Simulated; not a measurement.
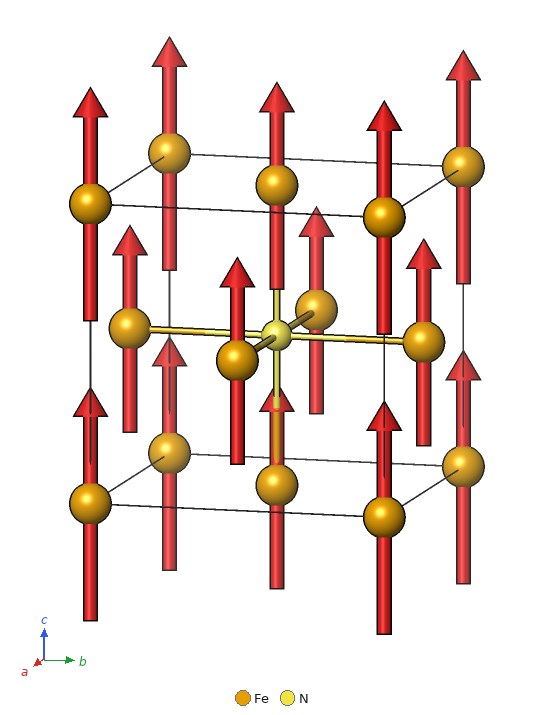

The figure gives a ball-and-stick picture of the atoms, viewed slightly off an axis. Lines trace the edges of the simulation cell. Arrows are the site magnetic moments above 0.25 μB (those induced on non-metal atoms are left out); longer means larger, and red and blue are up and down (without spin-orbit coupling the axis itself is arbitrary).

This is the state reached for Fe4N. All computed values are from DFT PBE, scalar-relativistic, plane waves, PAW. Settings: wavefunction cutoff 420 eV, a 10×10×10 mesh of k-points, Gaussian smearing of 0.1 eV, collinear spins.

What is the magnetic arrangement?

Ferromagnetic (within this cell). Site moments: 4 Fe +2.1 to +3.0 μB. The net spin moment of the whole cell is 9.9 μB, including what lies between the atoms and on sites without an arrow.

The structure comes from a structure listed in the Materials Project. Relaxation method: DFT PBE, scalar-relativistic, plane waves, PAW.

The PBE cell relaxation behind this (5 atoms in its input) took 43 s of wall time on 2 threads of Arm Neoverse V2, with a peak memory of 0.51 GiB. Command: `dft run input.yaml --threads 2 --pin off --max-ram 5120MiB --backend cpu --events-out ev --progress --plain --runs-dir out`. The host was shared, and the program was a development build.
